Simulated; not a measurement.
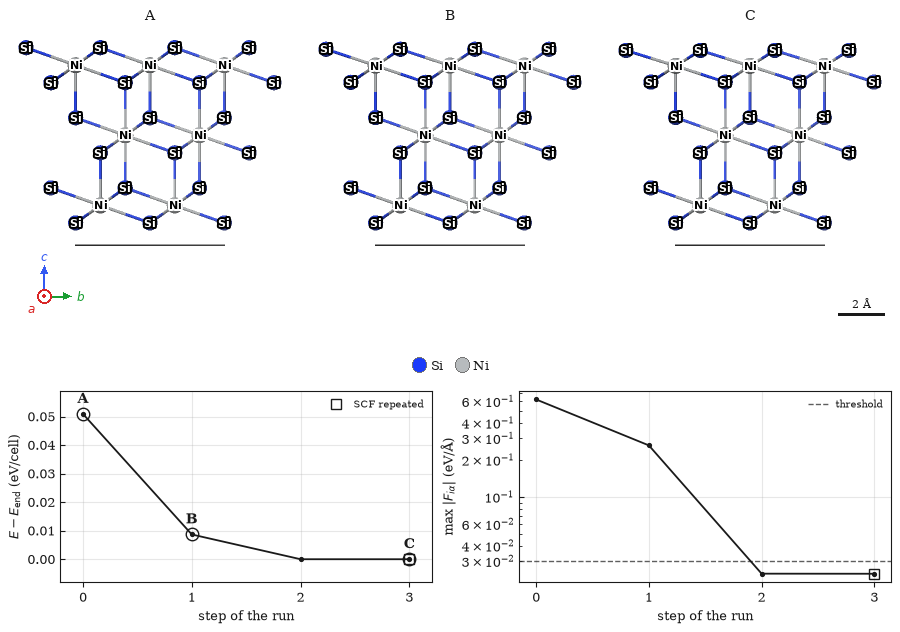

Frames of a constrained relaxation of a slab of composition Si$_{2}$Ni (cut from the Fm-3m phase), marked on the history of the run. A ball-and-stick model of the 1 × 2 repeat of the cell, outlined in the plane, without the vacuum, seen along the a axis.

Case: clean slab, lower half held. The slab is the (1 1 1) face of Si2Ni. 4 atoms are held fixed.

Computed with DFT PBEsol, scalar-relativistic, plane waves, PAW.

The input:
```yaml
crystal:
  lattice:
    - [3.812302362, 0.0, 0.0]
    - [-1.906151181, 3.3015506924, 0.0]
    - [0.0, 0.0, 24.7818296101]
  atoms:
    - { symbol: Si, position: [0.0, 0.0, 0.3429932387] }
    - { symbol: Ni, position: [0.6666666667, 0.3333333333, 0.374394591] }
    - { symbol: Si, position: [0.3333333333, 0.6666666667, 0.4057959432] }
    - { symbol: Si, position: [0.6666666667, 0.3333333333, 0.4685986477] }
    - { symbol: Ni, position: [0.3333333333, 0.6666666667, 0.5] }
    - { symbol: Si, position: [0.0, 0.0, 0.5314013523] }
    - { symbol: Si, position: [0.3333333333, 0.6666666667, 0.5942040568] }
    - { symbol: Ni, position: [0.0, 0.0, 0.625605409] }
    - { symbol: Si, position: [0.6666666667, 0.3333333333, 0.6570067613] }
basis:
  ecutwfc: 420
kpoints:
  mp_grid: { grid: [9, 9, 1] }
hamiltonian:
  xc: pbesol
scf:
  occupations: { method: gaussian, width: 0.1 }
output:
  forces: true
  eigenvalues: true
  write_density: true
  write_potential: true
  elf: true
  volumetric_format: npy
relax:
  adjacent_minimum: "off"
  f_tol: 0.03
  max_steps: 70
  constraints: [{ sites: [0, 1, 2, 3] }]
efield:
  axis: 3
  dipole_correction: true
  ramp_width: 0.04
```

Launched with:
```bash
dft run input.yaml --threads 4 --pin off --max-ram 10240MiB --backend cpu --events-out ev --progress --plain --runs-dir out
```

Question: Describe the path.

Answer: Over 2 accepted moves (3 points after the start) the energy falls by 50.9 meV per cell of the calculation. Largest force component left free by the constraints: 0.62 eV/Å at the start, 0.024 eV/Å at the end. 1 step only repeated the SCF at the same geometry. The largest move is that of Si9, 0.12 Å along the normal (−c). By element the largest moves are Si 0.12 Å, Ni 0.03 Å. The cell stays as it was. Among the contacts that change: Si6–Ni8 2.335 → 2.293 Å, Ni8–Si9 2.335 → 2.305 Å, Si7–Ni8 2.335 → 2.316 Å, Ni5–Si7 2.335 → 2.352 Å. Bond angles that change, for instance: Ni8–Si9–Ni8 109.5° → 111.6°. From step 0 to 1: Si9 moves most (0.07 Å), energy −42.2 meV per cell of the calculation. From step 1 to 3: Si9 moves most (0.05 Å), energy −8.7 meV per cell of the calculation.

```json
{"step": "0", "E − E(0), meV/atom": "0.00", "largest force component, eV/Å": "0.6208", "note": ""}
{"step": "1", "E − E(0), meV/atom": "-4.69", "largest force component, eV/Å": "0.2626", "note": ""}
{"step": "2", "E − E(0), meV/atom": "-5.65", "largest force component, eV/Å": "0.0237", "note": ""}
{"step": "3", "E − E(0), meV/atom": "-5.65", "largest force component, eV/Å": "0.0237", "note": "same geometry, SCF repeated"}
```

Limits of the set-up: an element that often carries a moment was run without spin polarisation.
